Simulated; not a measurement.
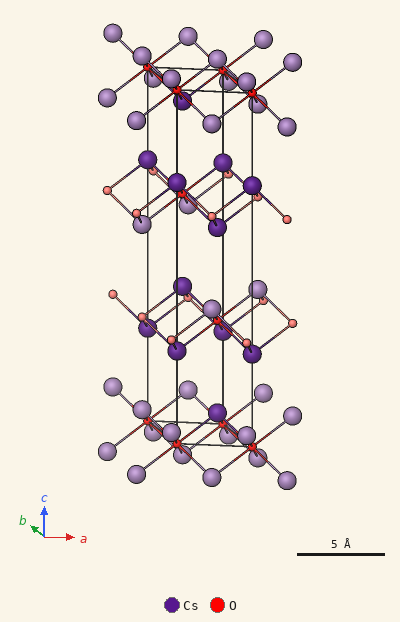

*The structure as given in the input (ball-and-stick view of the cell 3 times as large as that of the calculation, set on its symmetry axes, seen slightly off an axis; neighbours outside the cell are drawn fainter). An atom can appear more than once, as a periodic image.*

Near neighbours in the periodic cell (some may lie outside the picture): Cs has 3 O at 2.96 Å; O has 6 Cs at 2.96 Å.

Cs2O: geometry relaxation

- system: Cs2O (R-3m, 3 atoms in the cell)
- method: DFT RPBE + D4, scalar-relativistic, plane waves, PAW, no spin polarisation

The structure derives from an entry of the Crystallography Open Database. It belongs to a series of runs on one base structure; here: volume 39.796 Å³/atom.

The input:
```yaml
crystal:
  lattice:
    - [2.1886935509, 1.2636428108, 7.1945419084]
    - [-2.1886935509, 1.2636428108, 7.1945419084]
    - [0.0, -2.5272856216, 7.1945419084]
  atoms:
    - { symbol: Cs, position: [0.2619376234, 0.2619376234, 0.2619376234] }
    - { symbol: Cs, position: [0.7380623766, 0.7380623766, 0.7380623766] }
    - { symbol: O, position: [0.0, 0.0, 0.0] }
basis:
  ecutwfc: 420
  ecutrho_ratio: 4
kpoints:
  mp_grid: { grid: [6, 6, 6] }
hamiltonian:
  xc: rpbe
  dispersion: d4
scf:
  occupations: { method: gaussian, width: 0.05 }
output:
  forces: true
  stress: true
  eigenvalues: true
relax:
  f_tol: 0.04
  max_steps: 40
  cell: { stress_tol: 0.4, fix: [volume] }
```

Run on 4 threads of Arm Neoverse V1, 24 GiB of memory available, shared host.

Launched with:
```bash
dft run input.yaml --threads 4 --pin off --max-ram 8192MiB --backend cpu --events-out ev --progress --plain --runs-dir out
```

The program's output:
```
basis.fft_grid_basis auto: the FFT boxes are laid along the combinations [[1, 0, -1], [0, 1, -1], [0, 0, 1]] of the cell's own vectors, 4.377, 4.377 and 7.626 Å long. The dense box has 30×30×54 points. Along the cell's own vectors, as sized, it would have 54×54×54, 3.24 times as many. Of the 12 symmetry operations that the crystal satisfies within crystal.symmetry.tolerance (time reversal apart; of a slab, those that keep its plane) the dense box along the cell's own vectors carries 12, and the one as laid loses 8 of those. basis.fft_grid_basis: typed keeps the cell's own vectors: state it where this run's energies or levels are differenced outside the engine with another run's, or held beside a run that keeps those vectors.
Engine: dft, aarch64-unknown-linux-gnu
Pseudopotentials: kind: paw
Pseudopotential: Cs, paw, valence charge 9, recommended cutoff 420 eV (normal), Cs.paw
Pseudopotential: O, paw, valence charge 6, recommended cutoff 420 eV (normal), O.paw
Functional definition: RPBE
  parameter kappa = 0.804
  parameter beta = 0.06672455060314922
  exchange = rpbe_x(kappa = kappa, mu = beta*pi^2/3)
  correlation = pbe_c(beta = beta)
Crystal: 3 atoms, lattice volume = 119.389 Å³
Basis set: ecut = 420 eV, 2383 PW (Γ), FFT grids on a1−a3, a2−a3, a3, exchange–correlation on 60×60×108 points (8 copies of the dense FFT grid, shifted against one another)
Bands: 16, of which v1, the nominal top of the filled ones, is band 12 counted from 1 (11 counted from 0)
Symmetry: 12 space group operations
Space group: R-3m (ITA 166), of the structure as read, at distance tolerance 4.9e-5 Å
k-points: 32 of 216
Non-local potential: Cs, projectors of the file, l = 0: 3, l = 1: 2, l = 2: 2, l = 3: 2
Non-local potential: O, projectors of the file, l = 0: 2, l = 1: 2, l = 2: 1
PAW form: soft (Blöchl's): semilocal exchange-correlation on the pseudo side does not see the compensation charge
PAW frozen core: Cs, regenerated for the run's functional, and the local potential with it (the file was generated under x = pbe(κ = 0.804, μ = 0.2195149727645171), c = pbe(β = 0.06672455060314922))
PAW frozen core: O, regenerated for the run's functional, and the local potential with it (the file was generated under x = pbe(κ = 0.804, μ = 0.2195149727645171), c = pbe(β = 0.06672455060314922))
PAW one-centre angular grid: Cs, 194 points (default); XC on 64 Gauss nodes
PAW one-centre angular grid: O, 110 points (default); XC on 64 Gauss nodes
Initial density: superposition of atomic densities (neutral atoms: chi_scale 0, normalization atom), corrected by the library's trained network
Initial wavefunctions: pseudopotential atomic-orbital guess
Functional: x = rpbe, c = pbe(β = 0.06672455060314922)
SCF iter   1: F=—  HF=-11930.805686 eV  |F-HF|=—  |Δ(HF+E_count)|=         —  Δρ=3.56e-3  dr2=3.68e-2  ethr=1.77e-3  ⟨swp⟩=7.8  Hψ=3191  notcnv=0
preconditioner: auto → Resta (q_TF=auto, 2.088 Å⁻¹)  ε∞=3.3  [insulator: Δε(μ)=0.782 eV  Ē_g=10.089 eV  σ=0.050 eV  W_gap=1.00  n_scr=22 (ndim 8)  ℏωp=15.2 eV  f_vac=0.139  D(μ)=0.00/eV (n_scr^D=0)  ε∞_Penn≈3.3]
SCF iter   2: F=—  HF=-11930.804781 eV  |F-HF|=—  |Δ(HF+E_count)|=   9.05e-4  Δρ=4.34e-3  dr2=2.06e-2  ethr=1.53e-4  ⟨swp⟩=2.0  Hψ=1044  notcnv=0
SCF iter   3: F=—  HF=-11930.802040 eV  |F-HF|=—  |Δ(HF+E_count)|=   2.74e-3  Δρ=1.03e-3  dr2=2.50e-3  ethr=8.60e-5  ⟨swp⟩=2.0  Hψ=738  notcnv=0
SCF iter   4: F=—  HF=-11930.802277 eV  |F-HF|=—  |Δ(HF+E_count)|=   2.37e-4  Δρ=3.84e-4  dr2=4.56e-4  ethr=1.04e-5  ⟨swp⟩=2.4  Hψ=663  notcnv=0
SCF iter   5: F=—  HF=-11930.802480 eV  |F-HF|=—  |Δ(HF+E_count)|=   2.03e-4  Δρ=1.17e-4  dr2=3.43e-5  ethr=1.90e-6  ⟨swp⟩=2.1  Hψ=829  notcnv=0
SCF iter   6: F=—  HF=-11930.802572 eV  |F-HF|=—  |Δ(HF+E_count)|=   9.22e-5  Δρ=2.42e-5  dr2=9.96e-7  ethr=1.43e-7  ⟨swp⟩=2.0  Hψ=852  notcnv=0
SCF iter   7: F=-11930.802577 eV  HF=-11930.802576 eV  |F-HF|=3.50e-7  |Δ(HF+E_count)|=   4.01e-6  Δρ=5.99e-6  dr2=7.41e-8  ethr=4.17e-10  ⟨swp⟩=5.2  Hψ=3135  notcnv=0
SCF 1 converged in 7 iterations: F = -11930.802577 eV  dr2 = 7.41e-8
  greatest PAW one-centre occupation: 0.926 electrons in one spin orbital (limit 2), on the Cs atom at site 1 (counted from 0), in its partial waves of l = 0
relax step   1: F+E_penalty+E_count = -11930.80257676 eV  Δ(F+E_penalty+E_count) = +0.000e0 eV  max|allowed force component| = 1.756e-1 eV/Å  Δτ_max = 0.0000 Å  P = -0.586 GPa  Ω = 119.389 Å³  fix = [volume]  reactions: volume -0.586 GPa  (7 SCF iters, dr2 threshold 1.00e-7 eV, accepted)
Basis set: ecut = 420 eV, 2359 PW (Γ), FFT grids on a1−a3, a2−a3, a3, exchange–correlation on 60×60×108 points (8 copies of the dense FFT grid, shifted against one another)
Initial density: handed on by an earlier stage of this run
Initial wavefunctions: those handed on with the density
iter 1 solved again at ethr=1.70e-3 eV; its pass at ethr=3.10e-3 eV (dr2=4.09e-1 eV) is discarded
SCF iter   1: F=—  HF=-11930.815938 eV  |F-HF|=—  |Δ(HF+E_count)|=         —  Δρ=1.20e-2  dr2=3.91e-1  ethr=1.70e-3  ⟨swp⟩=1.0  Hψ=3732  notcnv=0
preconditioner: auto → Resta (q_TF=auto, 2.088 Å⁻¹)  ε∞=3.1  [insulator: Δε(μ)=1.245 eV  Ē_g=10.404 eV  σ=0.050 eV  W_gap=1.00  n_scr=22 (ndim 8)  ℏωp=15.2 eV  f_vac=0.206  D(μ)=0.00/eV (n_scr^D=0)  ε∞_Penn≈3.1]
SCF iter   2: F=—  HF=-11930.759655 eV  |F-HF|=—  |Δ(HF+E_count)|=   5.63e-2  Δρ=1.08e-2  dr2=1.35e-1  ethr=1.63e-3  ⟨swp⟩=3.1  Hψ=947  notcnv=0
SCF iter   3: F=—  HF=-11930.738908 eV  |F-HF|=—  |Δ(HF+E_count)|=   2.07e-2  Δρ=3.34e-3  dr2=3.43e-2  ethr=5.62e-4  ⟨swp⟩=2.0  Hψ=1008  notcnv=0
SCF iter   4: F=—  HF=-11930.732862 eV  |F-HF|=—  |Δ(HF+E_count)|=   6.05e-3  Δρ=1.10e-3  dr2=4.53e-3  ethr=1.43e-4  ⟨swp⟩=2.4  Hψ=739  notcnv=0
SCF iter   5: F=—  HF=-11930.731906 eV  |F-HF|=—  |Δ(HF+E_count)|=   9.56e-4  Δρ=2.24e-4  dr2=1.89e-4  ethr=1.89e-5  ⟨swp⟩=2.9  Hψ=867  notcnv=0
SCF iter   6: F=—  HF=-11930.731877 eV  |F-HF|=—  |Δ(HF+E_count)|=   2.87e-5  Δρ=3.77e-5  dr2=4.16e-6  ethr=7.89e-7  ⟨swp⟩=2.7  Hψ=865  notcnv=0
SCF iter   7: F=-11930.731881 eV  HF=-11930.731881 eV  |F-HF|=6.95e-7  |Δ(HF+E_count)|=   3.38e-6  Δρ=1.04e-5  dr2=1.60e-7  ethr=1.25e-9  ⟨swp⟩=5.5  Hψ=3185  notcnv=0
SCF 2 converged in 7 iterations: F = -11930.731881 eV  dr2 = 1.60e-7
relax step   2: F+E_penalty+E_count = -11930.73188149 eV  Δ(F+E_penalty+E_count) = +7.070e-2 eV  max|allowed force component| = 5.675e-1 eV/Å  Δτ_max = 0.1837 Å  P = +1.293 GPa  Ω = 119.389 Å³  energy of the carried Pulay correction = +2.222e-17 eV  fix = [volume]  (7 SCF iters, dr2 threshold 3.00e-7 eV, rejected (line search))
Basis set: ecut = 420 eV, 2353 PW (Γ), FFT grids on a1−a3, a2−a3, a3, exchange–correlation on 60×60×108 points (8 copies of the dense FFT grid, shifted against one another)
iter 1 solved again at ethr=1.67e-3 eV; its pass at ethr=3.10e-3 eV (dr2=4.02e-1 eV) is discarded
SCF iter   1: F=—  HF=-11930.880177 eV  |F-HF|=—  |Δ(HF+E_count)|=         —  Δρ=1.19e-2  dr2=4.19e-1  ethr=1.67e-3  ⟨swp⟩=1.0  Hψ=3692  notcnv=0
preconditioner: auto → Resta (q_TF=auto, 2.088 Å⁻¹)  ε∞=3.4  [insulator: Δε(μ)=0.145 eV  Ē_g=9.792 eV  σ=0.050 eV  W_gap=0.95  n_scr=22 (ndim 8)  ℏωp=15.2 eV  f_vac=0.176  D(μ)=0.05/eV (n_scr^D=0)  ε∞_Penn≈3.4]
SCF iter   2: F=—  HF=-11930.852847 eV  |F-HF|=—  |Δ(HF+E_count)|=   2.73e-2  Δρ=1.38e-2  dr2=2.26e-1  ethr=1.67e-3  ⟨swp⟩=2.3  Hψ=951  notcnv=0
SCF iter   3: F=—  HF=-11930.814811 eV  |F-HF|=—  |Δ(HF+E_count)|=   3.80e-2  Δρ=2.16e-3  dr2=1.71e-2  ethr=9.42e-4  ⟨swp⟩=2.0  Hψ=805  notcnv=0
SCF iter   4: F=—  HF=-11930.811492 eV  |F-HF|=—  |Δ(HF+E_count)|=   3.32e-3  Δρ=8.39e-4  dr2=1.63e-3  ethr=7.14e-5  ⟨swp⟩=2.2  Hψ=898  notcnv=0
SCF iter   5: F=—  HF=-11930.811268 eV  |F-HF|=—  |Δ(HF+E_count)|=   2.23e-4  Δρ=2.15e-4  dr2=1.06e-4  ethr=6.78e-6  ⟨swp⟩=2.9  Hψ=843  notcnv=0
SCF iter   6: F=—  HF=-11930.811266 eV  |F-HF|=—  |Δ(HF+E_count)|=   2.53e-6  Δρ=5.82e-5  dr2=8.85e-6  ethr=4.42e-7  ⟨swp⟩=2.0  Hψ=613  notcnv=0
SCF iter   7: F=—  HF=-11930.811275 eV  |F-HF|=—  |Δ(HF+E_count)|=   9.40e-6  Δρ=8.12e-6  dr2=1.44e-7  ethr=3.69e-8  ⟨swp⟩=2.1  Hψ=854  notcnv=0
SCF iter   8: F=—  HF=-11930.811276 eV  |F-HF|=—  |Δ(HF+E_count)|=   9.85e-7  Δρ=2.20e-6  dr2=1.36e-8  ethr=5.99e-10  ⟨swp⟩=2.0  Hψ=847  notcnv=0
SCF iter   9: F=-11930.811276 eV  HF=-11930.811276 eV  |F-HF|=1.49e-9  |Δ(HF+E_count)|=   2.25e-8  Δρ=4.71e-7  dr2=6.74e-10  ethr=8.00e-12  ⟨swp⟩=6.6  Hψ=2692  notcnv=0
SCF 3 converged in 9 iterations: F = -11930.811276 eV  dr2 = 6.74e-10
relax step   3: F+E_penalty+E_count = -11930.81127613 eV  Δ(F+E_penalty+E_count) = -8.699e-3 eV  max|allowed force component| = 4.824e-3 eV/Å  Δτ_max = 0.0451 Å  P = -0.172 GPa  Ω = 119.389 Å³  energy of the carried Pulay correction = +2.222e-17 eV  fix = [volume]  reactions: volume -0.172 GPa  (9 SCF iters, accepted)
Initial wavefunctions: pseudopotential atomic-orbital guess (no wavefunctions were taken with the density)
iter 1 solved again at ethr=1.31e-5 eV; its pass at ethr=3.10e-3 eV (dr2=3.14e-3 eV) is discarded
SCF iter   1: F=—  HF=-11930.811198 eV  |F-HF|=—  |Δ(HF+E_count)|=         —  Δρ=2.28e-5  dr2=2.29e-7  ethr=1.31e-5  ⟨swp⟩=2.0  Hψ=4090  notcnv=0
eigensolver tolerance schedule: the retry pair's looser diagonalisation over-reported the residual by 13716.80 of it (diagonalisation noise at an unbounded share of the residual, at the tolerance the schedule requests for it); recorded, not acted on — ethr = c·dr2/N_el stays at c = 1.0e-1
preconditioner: auto → Resta (q_TF=auto, 2.088 Å⁻¹)  ε∞=3.3  [insulator: Δε(μ)=0.668 eV  Ē_g=10.049 eV  σ=0.050 eV  W_gap=1.00  n_scr=22 (ndim 8)  ℏωp=15.2 eV  f_vac=0.172  D(μ)=0.00/eV (n_scr^D=0)  ε∞_Penn≈3.3]
SCF iter   2: F=—  HF=-11930.811242 eV  |F-HF|=—  |Δ(HF+E_count)|=   4.38e-5  Δρ=2.52e-5  dr2=7.37e-7  ethr=9.54e-10  ⟨swp⟩=3.2  Hψ=1274  notcnv=0
SCF iter   3: F=—  HF=-11930.811245 eV  |F-HF|=—  |Δ(HF+E_count)|=   3.65e-6  Δρ=9.73e-6  dr2=5.16e-8  ethr=9.54e-10  ⟨swp⟩=2.0  Hψ=832  notcnv=0
SCF iter   4: F=—  HF=-11930.811253 eV  |F-HF|=—  |Δ(HF+E_count)|=   7.09e-6  Δρ=1.93e-6  dr2=2.52e-9  ethr=2.15e-10  ⟨swp⟩=2.0  Hψ=832  notcnv=0
SCF iter   5: F=-11930.811253 eV  HF=-11930.811253 eV  |F-HF|=2.73e-9  |Δ(HF+E_count)|=   2.44e-7  Δρ=4.82e-7  dr2=3.79e-10  ethr=8.00e-12  ⟨swp⟩=5.4  Hψ=2551  notcnv=0
SCF 4 converged in 5 iterations: F = -11930.811253 eV  dr2 = 3.79e-10
relax step   4: F+E_penalty+E_count = -11930.81125275 eV  Δ(F+E_penalty+E_count) = +2.338e-5 eV  max|allowed force component| = 4.829e-3 eV/Å  Δτ_max = 0.0000 Å  P = -0.173 GPa  Ω = 119.389 Å³  fix = [volume]  reactions: volume -0.173 GPa  stress off target by 2.07e-1 GPa on what of the cell is left free  SCF on the basis re-selected at this cell (its energy is not comparable with the rows above)  (5 SCF iters)
```

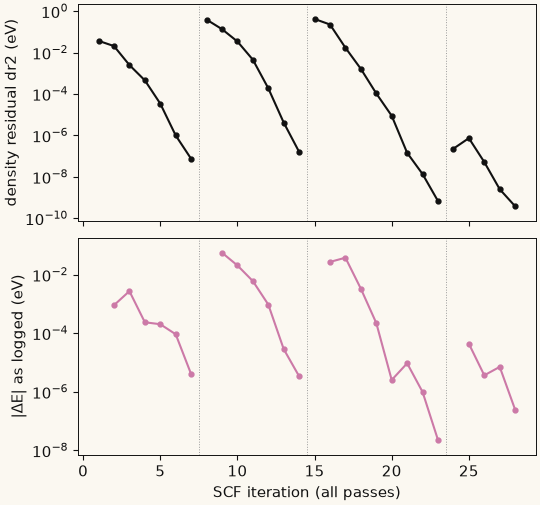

*Convergence of the self-consistent field: density residual dr2 and size of the energy change against the SCF iteration. The dotted lines part the SCF passes of the relaxation: geometry steps, rejected trials and re-solves on a re-selected basis.*

The passes take 7, 7, 9 and 5 iterations.

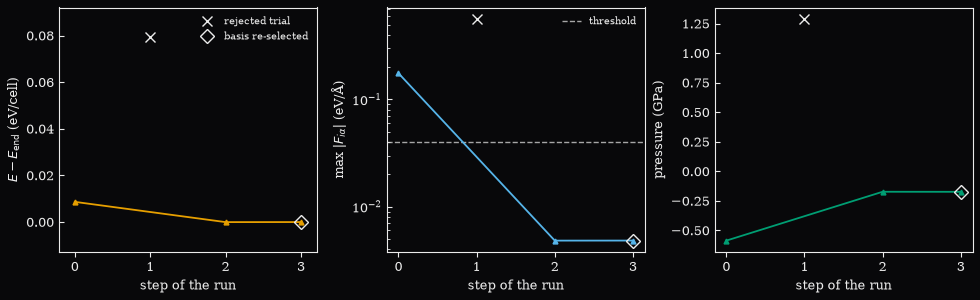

*Progress of the relaxation, step by step (the first geometry is step 0 here and step 1 in the log).*

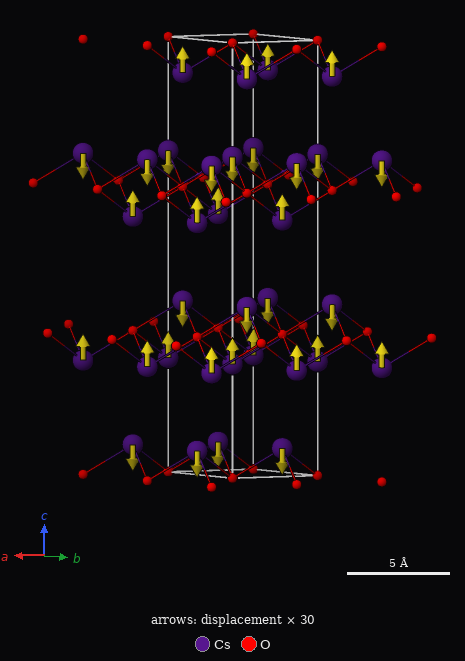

*The starting structure with the displacements (without the part carried along by the change of the cell) as yellow arrows, magnified 30 times (ball-and-stick view of the cell 3 times as large as that of the calculation, set on its symmetry axes, repeated 2 × 2 × 1, with bonded neighbours outside it, seen at an oblique angle).*

The largest moves relative to the cell, 0.045 Å, are those of Cs1 and Cs2. O stays in place. The drawn cell changes at constant volume: a = b 4.377 → 4.369 Å (−0.2 %), c 21.584 → 21.670 Å (+0.4 %). Among the contacts that change: Cs1–O3 2.960 → 2.936 Å. The space group stays R-3m (No. 166). The energy falls by 8.7 meV per cell of the calculation in 2 geometry steps. The largest force component goes from 0.18 to 0.0048 eV/Å. Pressure: −0.59 GPa at the start and −0.17 GPa at the end. The line search rejected the trial step at point 1 (counted from 0) and went back. A last SCF at the same geometry on a re-selected plane-wave basis shifts the energy by +0.0 meV per cell of the calculation. (Atoms are counted from 1 in the order of the input.)

```
basis re-selected at this cell: Δ(F+E_penalty+E_count) = +2.338e-5 eV, ΔP = -0.000 GPa vs the last step (what re-selecting the basis moved, of the pressure what is left beyond the Pulay correction that the steps carried, after the strain that the cell walked since its last selection, with what the two solves' SCF thresholds leave and, on support functions, any second-order correction that the steps lacked; it is no measure of the basis error at this ecutwfc). This SCF's stress stands 2.07e-1 GPa from its target on what of the cell is left free (relax.cell.stress_tol is 4.00e-1 GPa) and its largest allowed force component is 4.83e-3 eV/Å (relax.f_tol is 4.00e-2 eV/Å): within both
SCF converged after 5 iterations
Free energy (F): -11930.811253 eV
Harris-Foulkes:  -11930.811253 eV  (|F-HF|=2.73e-9)
Internal energy: -11930.811253 eV  (E = F + TS)
E sigma→0 (E₀):  -11930.811253 eV
Fermi energy:    5.452172 eV
--- Per-component energies (eV) ---
  E_band       = -96.752421
  E_kinetic    = 460.537807
  E_local      = -1202.865348  (includes V_loc(G=0)·N_el)
  E_nonlocal   = 106.595409
  E_hartree    = 481.611388
  E_xc         = -425.900303
  E_vxc        = -349.995717  (∫ρ·V_xc dr)
  E_paw        = -10309.906484  (= ΣΔE_a)
  E_vpaw       = -74.249005  (= ΣTr[D̂ρ^β])
  E_aug_tail   = 0.002322  (compensation charges beyond the density's cutoff)
  E_ewald      = -1040.246077
  E_disp       = -0.513668  (pairwise vdW)
  E_core_change = -0.126299  (= ΣΔE_core)
  E_smearing   = -0.000000  (= −TS)
  E_closure    = 0.000000  (closes the sum)
  Σ components = -11930.811253   (vs F -11930.811253, Δ=0.00e0)
--- Forces (eV/Å), atoms counted from 1 ---
  atom   1  Cs     0.00000000     0.00000000     0.00482872
  atom   2  Cs     0.00000000    -0.00000000    -0.00482872
  atom   3  O      0.00000000     0.00000000     0.00000000
  max |Σ_I F_I| component: 8.67e-19 eV/Å
--- Stress (GPa, compression-positive) ---
       -0.276305       0.000000      -0.000000
        0.000000      -0.276305       0.000000
       -0.000000       0.000000       0.034050
  P = ⅓ Tr σ = -0.1729 GPa (-1.729 kbar)
--- Band table (eV; the first three rows and the last of 32) ---
  k-point 0: bands = ["-16.6483", "-16.4465", "-9.5201", "-3.8307", "-3.1072", "-3.1072", "-3.0307", "-2.9576", "-2.9576", "4.3750", "4.6555", "4.6555", "5.7840", "8.7130", "9.8074", "10.0238"]
  k-point 1: bands = ["-16.6138", "-16.4384", "-9.5462", "-3.8193", "-3.3629", "-3.1871", "-3.0703", "-3.0191", "-2.9762", "4.5163", "4.6549", "4.7323", "6.3345", "8.7529", "9.4219", "9.9483"]
  k-point 2: bands = ["-16.5362", "-16.4294", "-9.6030", "-3.8439", "-3.5817", "-3.3647", "-3.3226", "-3.1248", "-3.0314", "4.6242", "4.8633", "4.9941", "7.0635", "8.5807", "9.0387", "9.4478"]
  k-point 31: bands = ["-16.6327", "-16.4634", "-9.5174", "-3.5897", "-3.3186", "-3.0892", "-3.0892", "-2.9769", "-2.9769", "4.3149", "4.6618", "4.6618", "6.6642", "7.9609", "9.2085", "10.3050"]
--- Relaxed structure (3 steps of the walk, 2 accepted, 1 SCFs on fresh bases) ---
  F+E_penalty+E_count = -11930.81125275 eV   max|allowed force component| = 4.829e-3 eV/Å   (the final SCF, on the basis selected at the relaxed cell)
  cell:  # Å, volume = 119.3888 Å³
    - [2.184336057525607, 1.261127010813015, 7.2232750684165605]
    - [-2.184336057525607, 1.261127010813015, 7.2232750684165605]
    - [-1.647488277315605e-35, -2.52225402162603, 7.2232750684165605]
  atoms:
    - { symbol: Cs, position: [0.26402569371879786, 0.26402569371879786, 0.26402569371879786] }
    - { symbol: Cs, position: [0.7359743062812022, 0.7359743062812022, 0.7359743062812022] }
    - { symbol: O, position: [9.462184454564274e-36, -3.149822005767318e-37, 3.8442699928538735e-35] }
```

Trajectory as extended XYZ (Å, eV, eV/Å), 4 frames, from step=1 to step=4:
```
3
Lattice="2.1887 1.2636 7.1945 -2.1887 1.2636 7.1945 0.0000 -2.5273 7.1945" Properties=species:S:1:pos:R:3:forces:R:3 step=1 energy=-11930.80258 pressure_GPa=-0.59
Cs    0.0000    0.0000    5.6536    0.0000   0.0000   0.1756
Cs    0.0000    0.0000   15.9301    0.0000   0.0000  -0.1756
O     0.0000    0.0000    0.0000    0.0000   0.0000   0.0000
3
Lattice="2.1872 1.2628 7.2043 -2.1872 1.2628 7.2043 0.0000 -2.5256 7.2043" Properties=species:S:1:pos:R:3:forces:R:3 step=2 energy=-11930.73188 pressure_GPa=1.29 accepted=F
Cs    0.0000    0.0000    5.8451    0.0000   0.0000  -0.5675
Cs    0.0000    0.0000   15.7677    0.0000   0.0000   0.5675
O     0.0000    0.0000    0.0000    0.0000   0.0000   0.0000
3
Lattice="2.1843 1.2611 7.2233 -2.1843 1.2611 7.2233 0.0000 -2.5223 7.2233" Properties=species:S:1:pos:R:3:forces:R:3 step=3 energy=-11930.81128 pressure_GPa=-0.17
Cs    0.0000    0.0000    5.7214    0.0000   0.0000   0.0048
Cs    0.0000    0.0000   15.9484    0.0000   0.0000  -0.0048
O     0.0000    0.0000    0.0000    0.0000   0.0000   0.0000
3
Lattice="2.1843 1.2611 7.2233 -2.1843 1.2611 7.2233 0.0000 -2.5223 7.2233" Properties=species:S:1:pos:R:3:forces:R:3 step=4 energy=-11930.81125 pressure_GPa=-0.17
Cs    0.0000    0.0000    5.7214    0.0000   0.0000   0.0048
Cs    0.0000    0.0000   15.9484    0.0000   0.0000  -0.0048
O     0.0000    0.0000    0.0000    0.0000   0.0000   0.0000
```

Summary:

| quantity | value |
| --- | --- |
| outcome | converged |
| space group (tolerance 0.01 Å) | R-3m (166) |
| electrons treated | 24 |
| free energy | −11930.8113 eV |
| dispersion energy | −0.5137 eV |
| Fermi energy | 5.452 eV |
| gap on the k-point mesh | 0.67 eV |
| pressure | −0.17 GPa |
| final volume | 119.39 Å³ |
| largest force (length of the vector) at the end | 0.005 eV/Å |
| final cell | a = 7.651 Å, b = 7.651 Å, c = 7.651 Å, α = 33.18°, β = 33.18°, γ = 33.18° |
| wall time | 5.4 s (CPU time 20 s) |
| peak memory | 0.44 GiB |
